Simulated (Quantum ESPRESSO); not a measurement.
**Geometry relaxation of ZrPbO$_{3}$ (part 2 of 2)**

ZrPbO$_{3}$ (5 atoms in the cell); Kohn-Sham DFT of a periodic cell, PBEsol, GBRV 1.5 PBEsol, no spin polarisation (Quantum ESPRESSO 7.5); cutoff 612.26 eV, 6×6×6 k-mesh, fermi-dirac of 0.05 eV. The structure derives from a Materials Project entry.

Geometry of the input (Å; fractional positions):
```
4.2089  0.0421  0.0000
0.0421  4.2089  0.0000
0.0000  0.0000  4.2089
Pb 0.5000  0.5000  0.5000
Zr 0.0000  0.0000  0.0000
O  -0.0000  0.5000  0.0000
O  0.0000  0.0000  0.5000
O  0.5000  0.0000  0.0000
```

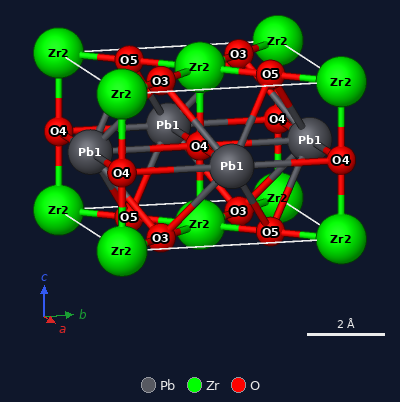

*The structure as given in the input (ball-and-stick view of the cell 2 times as large as that of the calculation, set on its symmetry axes, seen slightly off an axis; atoms are numbered from 1 in the order of the input). An atom can appear more than once, as a periodic image.*

What the program printed, continued:
```
   -37.9245 -16.3287 -16.2712 -16.0926  -7.2343  -6.6906  -6.6773  -6.6731
    -6.6611  -6.4125  -6.2369  -5.9684   1.8873   5.3794   6.0199   6.5801
     7.0119   7.0630   7.2574   7.9394   8.2921   8.9131  12.8417  13.4637
    13.4921  14.2342  14.8338  15.6709  17.1979  18.1437  20.3223

          k = 0.0050-0.5001 0.0000 (  2566 PWs)   bands (ev):

   -37.9264 -16.3348 -16.0980 -16.0975  -7.1629  -6.8384  -6.7408  -6.7036
    -6.6757  -6.6754  -6.6578  -5.9372   2.0846   5.3424   6.7012   6.7029
     7.5657   7.5659   7.9183   8.6273   8.6280   8.9735  11.3183  12.7092
    13.9618  13.9697  15.4149  15.4166  16.3921  18.1399  18.7797

          k = 0.0050-0.5001 0.1667 (  2564 PWs)   bands (ev):

   -37.9258 -16.3326 -16.1574 -16.0959  -7.1482  -6.7300  -6.7198  -6.6946
    -6.6758  -6.6628  -6.5451  -5.9462   2.0197   5.3558   6.5559   6.8023
     7.1218   7.4716   7.8835   8.2616   8.4744   8.7244  11.8843  13.2153
    13.8251  13.8427  15.1547  15.3707  16.8755  18.1418  19.1813

          k = 0.0050-0.5001 0.3333 (  2572 PWs)   bands (ev):

   -37.9245 -16.3282 -16.2716 -16.0927  -7.2342  -6.6908  -6.6771  -6.6729
    -6.6609  -6.4124  -6.2399  -5.9663   1.8869   5.3819   6.0177   6.5789
     7.0173   7.0687   7.2482   7.9407   8.2918   8.9127  12.8517  13.4696
    13.4771  14.2307  14.8314  15.6705  17.1992  18.1435  20.3216

          k = 0.0050-0.5001-0.5000 (  2556 PWs)   bands (ev):

   -37.9238 -16.3265 -16.3260 -16.0911  -7.2762  -6.6827  -6.6779  -6.6770
    -6.6369  -6.3429  -5.9802  -5.9775   1.8194   5.3361   5.4888   6.8102
     6.8103   7.1209   7.1351   7.4502   8.2385   9.1179  13.2418  13.3223
    13.3276  14.7425  14.7464  15.9426  17.1806  18.1444  20.7646

          k = 0.1650 0.1650 0.0000 (  2582 PWs)   bands (ev):

   -37.9278 -16.1682 -16.1555 -16.1009  -7.2491  -6.9714  -6.9313  -6.6648
    -6.6621  -6.6600  -6.4426  -6.3818   2.4306   6.5314   6.7146   6.8210
     7.5292   7.8355   7.8481   8.3535   8.3843   8.5238  13.1520  13.2021
    13.3208  13.9205  14.4707  14.8740  16.7280  17.5895  18.1373

          k = 0.1650 0.1650 0.1667 (  2577 PWs)   bands (ev):

   -37.9271 -16.1667 -16.1609 -16.1536  -7.1107  -6.9246  -6.9119  -6.6736
    -6.6717  -6.6301  -6.3947  -6.3825   2.3354   6.3937   6.4101   7.0520
     7.4040   7.4189   8.1672   8.1861   8.2132   8.3991  12.7774  13.5951
    13.6364  13.9600  14.4382  14.5130  17.5862  17.5897  18.1399

          k = 0.1650 0.1650 0.3333 (  2563 PWs)   bands (ev):

   -37.9258 -16.2758 -16.1637 -16.1503  -7.0318  -6.8703  -6.7665  -6.6830
    -6.6701  -6.5595  -6.4260  -6.1369   2.1433   5.9129   6.0819   6.5920
     7.2569   7.2688   7.7936   8.3606   8.3873   8.4475  12.2608  13.6319
    13.6759  14.2687  14.8078  14.8427  17.5814  18.1416  18.9139

          k = 0.1650 0.1650-0.5000 (  2546 PWs)   bands (ev):

   -37.9251 -16.3311 -16.1622 -16.1486  -7.0260  -6.8480  -6.7224  -6.6865
    -6.6662  -6.5230  -6.4453  -5.9304   2.0485   5.3607   5.9296   6.6304
     7.2340   7.3791   7.5590   8.4093   8.4114   8.4427  12.2179  13.2249
    13.6670  14.3494  15.2949  15.3042  17.5624  18.1426  19.3938

          k = 0.1634 0.3317 0.0000 (  2582 PWs)   bands (ev):

   -37.9264 -16.2772 -16.1584 -16.0979  -7.1778  -6.8475  -6.7628  -6.6722
    -6.6630  -6.6434  -6.4966  -6.1512   2.1544   5.9146   6.6004   6.7840
     7.1784   7.5810   7.7122   8.3416   8.4720   8.5794  12.4414  13.2130
    13.8549  13.9174  14.7841  14.8592  16.8604  18.1405  18.7400

          k = 0.1634 0.3317 0.1667 (  2573 PWs)   bands (ev):

   -37.9258 -16.2753 -16.1578 -16.1565  -7.0374  -6.8823  -6.7561  -6.6848
    -6.6683  -6.5568  -6.4139  -6.1452   2.1369   5.9126   6.0983   6.6073
     7.2543   7.2836   7.8125   8.2913   8.3720   8.4770  12.2483  13.6163
    13.7744  14.2662  14.7573  14.8075  17.5804  18.1415  18.9095

          k = 0.1634 0.3317 0.3333 (  2555 PWs)   bands (ev):

   -37.9245 -16.2725 -16.2710 -16.1535  -7.0481  -6.7624  -6.7516  -6.6773
    -6.6628  -6.3900  -6.1819  -6.1018   2.0822   5.7949   5.8446   6.0982
     6.1954   7.2676   7.6128   8.2013   8.3118   8.7747  12.3787  13.6927
    14.1857  14.5984  14.6425  15.2582  18.1193  18.1429  19.8145

          k = 0.1634 0.3317-0.5000 (  2560 PWs)   bands (ev):

   -37.9238 -16.3270 -16.2696 -16.1519  -7.0804  -6.7539  -6.7277  -6.6744
    -6.6516  -6.3256  -6.1454  -5.9135   2.0456   5.3785   5.7105   5.9580
     6.1306   7.1733   7.4055   8.1415   8.3025   8.9038  13.0019  13.0998
    14.2507  14.5683  15.0857  15.6762  18.1082  18.1433  20.3274

          k = 0.1717-0.5017 0.0000 (  2564 PWs)   bands (ev):

   -37.9258 -16.3326 -16.1568 -16.0964  -7.1507  -6.7280  -6.7195  -6.6944
    -6.6763  -6.6628  -6.5448  -5.9462   2.0203   5.3556   6.5551   6.8006
     7.1234   7.4724   7.8814   8.2661   8.4710   8.7245  11.8846  13.2151
    13.8134  13.8555  15.1555  15.3705  16.8764  18.1418  19.1808

          k = 0.1717-0.5017 0.1667 (  2562 PWs)   bands (ev):

   -37.9251 -16.3306 -16.1560 -16.1550  -7.0253  -6.8535  -6.7154  -6.6870
    -6.6646  -6.5236  -6.4432  -5.9373   2.0284   5.3650   5.9656   6.6671
     7.2343   7.3921   7.5803   8.3303   8.4163   8.4602  12.1493  13.2332
    13.7309  14.3147  15.2569  15.2878  17.5686  18.1423  19.3851

          k = 0.1717-0.5017 0.3333 (  2557 PWs)   bands (ev):

   -37.9238 -16.3264 -16.2700 -16.1520  -7.0803  -6.7562  -6.7218  -6.6740
    -6.6502  -6.3255  -6.1463  -5.9199   2.0266   5.3835   5.7206   5.9646
     6.1479   7.2363   7.4180   8.1288   8.2502   8.9090  12.9452  13.0950
    14.1854  14.6192  15.0839  15.6669  18.1181  18.1434  20.3234

          k = 0.1717-0.5017-0.5000 (  2546 PWs)   bands (ev):

   -37.9231 -16.3249 -16.3244 -16.1504  -7.1255  -6.7289  -6.7286  -6.6701
    -6.6365  -6.2528  -5.9134  -5.9113   2.0157   5.3397   5.4896   5.8174
     5.8195   6.7913   7.4362   8.1471   8.1519   9.1126  13.4293  13.4312
    13.6655  15.0547  15.0589  15.9536  18.0849  18.1442  20.4125

          k = 0.1700-0.3351 0.0000 (  2565 PWs)   bands (ev):

   -37.9264 -16.2775 -16.1583 -16.0979  -7.1584  -6.8417  -6.7621  -6.6719
    -6.6629  -6.6390  -6.5245  -6.1559   2.1359   5.9305   6.6561   6.7968
     7.1785   7.5590   7.7386   8.2810   8.4696   8.6031  12.4068  13.1649
    13.8498  13.8738  14.8503  14.8726  16.8751  18.1408  18.7403

          k = 0.1700-0.3351 0.1667 (  2569 PWs)   bands (ev):

   -37.9258 -16.2756 -16.1577 -16.1565  -7.0253  -6.8662  -6.7562  -6.6815
    -6.6677  -6.5650  -6.4359  -6.1491   2.1130   5.9266   6.1390   6.6386
     7.2581   7.3036   7.7810   8.2837   8.4001   8.4457  12.1896  13.6002
    13.7360  14.2685  14.7088  14.8829  17.5872  18.1416  18.9112

          k = 0.1700-0.3351 0.3333 (  2561 PWs)   bands (ev):

   -37.9245 -16.2725 -16.2710 -16.1535  -7.0476  -6.7552  -6.7442  -6.6756
    -6.6604  -6.3900  -6.1894  -6.1162   2.0489   5.8136   5.8779   6.1000
     6.2251   7.3261   7.6676   8.1476   8.2561   8.7838  12.3084  13.6527
    14.1104  14.6092  14.6708  15.2679  18.1249  18.1428  19.8168

          k = 0.1700-0.3351-0.5000 (  2572 PWs)   bands (ev):

   -37.9238 -16.3269 -16.2697 -16.1519  -7.0802  -6.7570  -6.7173  -6.6734
    -6.6486  -6.3255  -6.1432  -5.9302   2.0084   5.3835   5.7289   5.9725
     6.1712   7.2995   7.4305   8.1072   8.2046   8.9144  12.8805  13.0940
    14.1272  14.6675  15.0870  15.6592  18.1250  18.1431  20.3211

          k = 0.1684-0.1684 0.0000 (  2570 PWs)   bands (ev):

   -37.9278 -16.1701 -16.1539 -16.1009  -7.2343  -6.9614  -6.9319  -6.6633
    -6.6633  -6.6596  -6.4662  -6.3849   2.4081   6.5997   6.7225   6.8554
     7.5825   7.8299   7.8438   8.2415   8.3724   8.5225  13.0559  13.2698
    13.2946  14.0039  14.3229  14.9622  16.7430  17.5832  18.1374

          k = 0.1684-0.1684 0.1667 (  2576 PWs)   bands (ev):

   -37.9271 -16.1685 -16.1606 -16.1523  -7.1014  -6.9139  -6.9059  -6.6708
    -6.6691  -6.6365  -6.4084  -6.3959   2.3076   6.4499   6.4648   7.0796
     7.4233   7.4380   8.1174   8.1571   8.1866   8.3692  12.7071  13.6090
    13.6592  14.0980  14.3536  14.4390  17.5850  17.5927  18.1400

          k = 0.1684-0.1684 0.3333 (  2575 PWs)   bands (ev):

   -37.9258 -16.2757 -16.1648 -16.1493  -7.0285  -6.8759  -6.7490  -6.6830
    -6.6662  -6.5616  -6.4227  -6.1598   2.1078   5.9222   6.1515   6.6559
     7.2639   7.3109   7.7997   8.2189   8.3892   8.4682  12.1674  13.5977
    13.8450  14.2509  14.6888  14.8269  17.5825  18.1415  18.9101

          k = 0.1684-0.1684-0.5000 (  2570 PWs)   bands (ev):

   -37.9251 -16.3310 -16.1630 -16.1478  -7.0227  -6.8561  -6.7106  -6.6867
    -6.6633  -6.5246  -6.4394  -5.9473   2.0101   5.3643   5.9977   6.7070
     7.2423   7.3894   7.6058   8.2611   8.4217   8.4724  12.0646  13.2540
    13.8154  14.2647  15.2180  15.2834  17.5701  18.1422  19.3795

          k = 0.3300 0.3300 0.0000 (  2574 PWs)   bands (ev):

   -37.9251 -16.2768 -16.2691 -16.0948  -7.2187  -6.7095  -6.6998  -6.6738
    -6.6715  -6.4681  -6.2602  -6.1516   1.9816   5.8582   6.0743   6.7383
     6.9412   6.9723   7.3621   8.2254   8.3242   8.7983  12.7092  13.6509
    13.6844  14.2156  14.3996  15.2271  17.1875  18.1428  19.8237

          k = 0.3300 0.3300 0.1667 (  2568 PWs)   bands (ev):

   -37.9245 -16.2753 -16.2673 -16.1543  -7.0594  -6.7577  -6.7488  -6.6776
    -6.6618  -6.3836  -6.1832  -6.1045   2.0777   5.7906   5.8554   6.0933
     6.2082   7.2918   7.6199   8.1680   8.2824   8.8077  12.3540  13.7500
    14.1535  14.5718  14.6581  15.2379  18.1169  18.1427  19.8121

          k = 0.3300 0.3300 0.3333 (  2542 PWs)   bands (ev):

   -37.9232 -16.2721 -16.2686 -16.2635  -6.8694  -6.8282  -6.8169  -6.6563
    -6.6547  -6.1271  -6.0229  -6.0170   2.2801   5.3163   5.3190   5.9721
     5.9738   6.1919   6.7230   8.7238   8.7253   8.8469  12.6076  14.1612
    14.2504  15.1772  15.2217  15.3731  18.1431  19.7006  19.7135

          k = 0.3300 0.3300-0.5000 (  2556 PWs)   bands (ev):

   -37.9225 -16.3235 -16.2705 -16.2618  -6.8903  -6.8454  -6.7899  -6.6523
    -6.6444  -6.0424  -5.9863  -5.8302   2.3833   5.0777   5.2560   5.4262
     5.9627   6.1563   6.1597   8.8037   8.8240   8.9329  13.3885  13.5720
    14.6153  15.2602  15.5811  15.7102  18.1430  19.3805  20.3202

          k = 0.3384-0.5034 0.0000 (  2564 PWs)   bands (ev):

   -37.9245 -16.3283 -16.2707 -16.0933  -7.2377  -6.6909  -6.6774  -6.6728
    -6.6608  -6.4118  -6.2373  -5.9661   1.8884   5.3815   6.0181   6.5770
     7.0142   7.0677   7.2536   7.9375   8.2884   8.9175  12.8482  13.4716
    13.4817  14.2296  14.8349  15.6693  17.1999  18.1436  20.3201

          k = 0.3384-0.5034 0.1667 (  2554 PWs)   bands (ev):

   -37.9238 -16.3266 -16.2691 -16.1527  -7.0831  -6.7556  -6.7218  -6.6743
    -6.6500  -6.3252  -6.1446  -5.9197   2.0278   5.3832   5.7193   5.9647
     6.1488   7.2371   7.4163   8.1241   8.2503   8.9136  12.9395  13.1002
    14.1882  14.6169  15.0885  15.6652  18.1187  18.1435  20.3222

          k = 0.3384-0.5034 0.3333 (  2546 PWs)   bands (ev):

   -37.9225 -16.3231 -16.2669 -16.2657  -6.8874  -6.8512  -6.7839  -6.6527
    -6.6429  -6.0419  -5.9868  -5.8359   2.3583   5.0873   5.2738   5.4242
     5.9619   6.1607   6.2095   8.7685   8.8161   8.9513  13.4004  13.5266
    14.5271  15.2893  15.6144  15.6752  18.1432  19.4278  20.3105

          k = 0.3384-0.5034-0.5000 (  2532 PWs)   bands (ev):

   -37.9218 -16.3217 -16.3213 -16.2643  -6.9116  -6.8122  -6.8110  -6.6465
    -6.6355  -5.9555  -5.7983  -5.7970   2.5595   5.0279   5.0290   5.3469
     5.4802   5.5269   6.0797   8.8863   8.8927   9.1027  13.9862  13.9987
    14.2900  15.6367  15.6377  15.9792  18.1436  19.2255  20.2764

          k = 0.3367-0.3367 0.0000 (  2588 PWs)   bands (ev):

   -37.9251 -16.2787 -16.2675 -16.0948  -7.2014  -6.7072  -6.6998  -6.6727
    -6.6723  -6.4775  -6.2607  -6.1636   1.9646   5.8766   6.0915   6.7003
     6.9747   7.0405   7.3181   8.2702   8.3228   8.7447  12.7313  13.5314
    13.5533  14.3028  14.4653  15.2554  17.2078  18.1425  19.8239

          k = 0.3367-0.3367 0.1667 (  2554 PWs)   bands (ev):

   -37.9245 -16.2768 -16.2659 -16.1543  -7.0417  -6.7529  -6.7520  -6.6759
    -6.6613  -6.3968  -6.1858  -6.1123   2.0545   5.8191   5.8677   6.1052
     6.2101   7.3015   7.6598   8.1796   8.2794   8.7582  12.3354  13.6005
    14.1430  14.6401  14.6488  15.2817  18.1308  18.1429  19.8152

          k = 0.3367-0.3367 0.3333 (  2550 PWs)   bands (ev):

   -37.9232 -16.2732 -16.2683 -16.2627  -6.8624  -6.8248  -6.8152  -6.6547
    -6.6538  -6.1268  -6.0327  -6.0248   2.2404   5.3410   5.3460   5.9717
     5.9737   6.2063   6.8014   8.6986   8.7003   8.8471  12.5767  14.0739
    14.1601  15.1984  15.2617  15.3799  18.1430  19.7200  19.7263

          k = 0.3367-0.3367-0.5000 (  2540 PWs)   bands (ev):

   -37.9225 -16.3234 -16.2713 -16.2611  -6.8829  -6.8551  -6.7801  -6.6524
    -6.6419  -6.0411  -5.9859  -5.8447   2.3332   5.0955   5.2929   5.4195
     5.9647   6.1668   6.2579   8.7482   8.7991   8.9634  13.4291  13.4683
    14.4352  15.3200  15.6423  15.6451  18.1434  19.4690  20.3065

          k =-0.4951-0.4951 0.0000 (  2556 PWs)   bands (ev):

   -37.9238 -16.3293 -16.3224 -16.0917  -7.2797  -6.6823  -6.6783  -6.6774
    -6.6368  -6.3422  -5.9857  -5.9693   1.8214   5.3374   5.4881   6.7682
     6.8460   7.1070   7.1610   7.4387   8.2355   9.1232  13.2402  13.2530
    13.4029  14.7000  14.7928  15.9392  17.1804  18.1444  20.7598

          k =-0.4951-0.4951 0.1667 (  2560 PWs)   bands (ev):

   -37.9232 -16.3277 -16.3208 -16.1511  -7.1286  -6.7299  -6.7273  -6.6705
    -6.6363  -6.2524  -5.9174  -5.9051   2.0174   5.3410   5.4891   5.8117
     5.8228   6.7907   7.4357   8.1388   8.1551   9.1180  13.3583  13.5080
    13.6616  15.0155  15.1039  15.9494  18.0849  18.1439  20.4107

          k =-0.4951-0.4951 0.3333 (  2544 PWs)   bands (ev):

   -37.9218 -16.3245 -16.3175 -16.2652  -6.9132  -6.8149  -6.8075  -6.6469
    -6.6351  -5.9560  -5.8003  -5.7936   2.5605   5.0272   5.0286   5.3483
     5.4763   5.5304   6.0783   8.8734   8.9010   9.1077  13.9190  14.0825
    14.2733  15.5973  15.6868  15.9708  18.1434  19.2260  20.4426

          k =-0.4951-0.4951-0.5000 (  2532 PWs)   bands (ev):

   -37.9212 -16.3229 -16.3201 -16.3159  -6.8510  -6.8477  -6.8419  -6.6351
    -6.6346  -5.7478  -5.7466  -5.7434   3.0365   4.7459   4.7471   4.7474
     5.3500   5.3519   5.5859   9.0825   9.1026   9.1107  14.4153  14.5008
    14.5903  15.9460  15.9821  16.0269  18.1433  19.2051  19.2606

     the Fermi energy is    10.3052 ev

!    total energy              =    -360.16896148 Ry
     estimated scf accuracy    <          5.4E-10 Ry
     smearing contrib. (-TS)   =      -0.00000000 Ry
     internal energy E=F+TS    =    -360.16896148 Ry

     The total energy is F=E-TS. E is the sum of the following terms:
     one-electron contribution =     -69.43142473 Ry
     hartree contribution      =      63.15056690 Ry
     xc contribution           =    -102.25046020 Ry
     ewald contribution        =    -251.63764345 Ry

     convergence has been achieved in  11 iterations

     negative rho (up, down):  8.199E-02 0.000E+00

     Forces acting on atoms (cartesian axes, Ry/au):

     atom    1 type  1   force =     0.00000000    0.00000000    0.00000000
     atom    2 type  2   force =     0.00000000    0.00000000    0.00000000
     atom    3 type  3   force =     0.00000000    0.00000000    0.00000000
     atom    4 type  3   force =     0.00000000    0.00000000    0.00000000
     atom    5 type  3   force =     0.00000000    0.00000000    0.00000000

     Total force =     0.000000     Total SCF correction =     0.000000

     Computing stress (Cartesian axis) and pressure

     negative rho (up, down):  8.199E-02 0.000E+00
          total   stress  (Ry/bohr**3)                   (kbar)     P=      -75.02
  -0.00051007  -0.00008428   0.00000000          -75.03      -12.40        0.00
  -0.00008428  -0.00051007   0.00000000          -12.40      -75.03        0.00
   0.00000000   0.00000000  -0.00050978            0.00        0.00      -74.99

     BFGS Geometry Optimization
     Energy error            =      0.0E+00 Ry
     Gradient error          =      0.0E+00 Ry/Bohr

     bfgs converged in   1 scf cycles and   0 bfgs steps
     (criteria: energy <  1.0E-05 Ry, force <  4.0E-04 Ry/Bohr)

     End of BFGS Geometry Optimization

     Final energy             =    -360.1689614836 Ry
Begin final coordinates

ATOMIC_POSITIONS (bohr)
Pb               4.0166339767        4.0166339767        3.9768653234
Zr               0.0000000000        0.0000000000        0.0000000000
O                0.0397686532        3.9768653234        0.0000000000
O                0.0000000000        0.0000000000        3.9768653234
O                3.9768653234        0.0397686532        0.0000000000
End final coordinates

=------------------------------------------------------------------------------=
   JOB DONE.
=------------------------------------------------------------------------------=
```

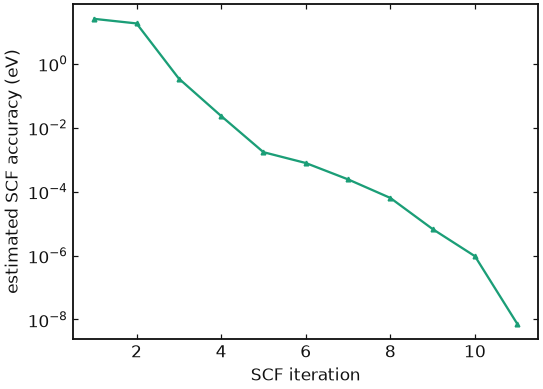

*Convergence of the self-consistent field: estimated SCF accuracy against the iteration.*

The field takes 11 iterations in all.

Results in brief:

| quantity | value |
| --- | --- |
| outcome | converged |
| space group (tolerance 0.01 Å) | Cmmm (65) |
| electrons treated | 44 |
| free energy | −4900.3484 eV |
| Fermi energy | 10.305 eV |
| gap on the k-point mesh | 2.18 eV |
| pressure | −7.50 GPa |
| final volume | 74.55 Å³ |
| largest force (length of the vector) | under 0.001 eV/Å |
| hardware | 2 threads of Arm Neoverse V2, 24 GiB of memory available, shared host |
| wall time | 42 s (CPU time 83 s) |
| peak memory | 0.38 GiB |

Notes on the run: negative rho. Spin–orbit coupling is left out, which matters for Pb. The cell is under a tension of 7.5 GPa at this level, so it is not at its equilibrium volume.
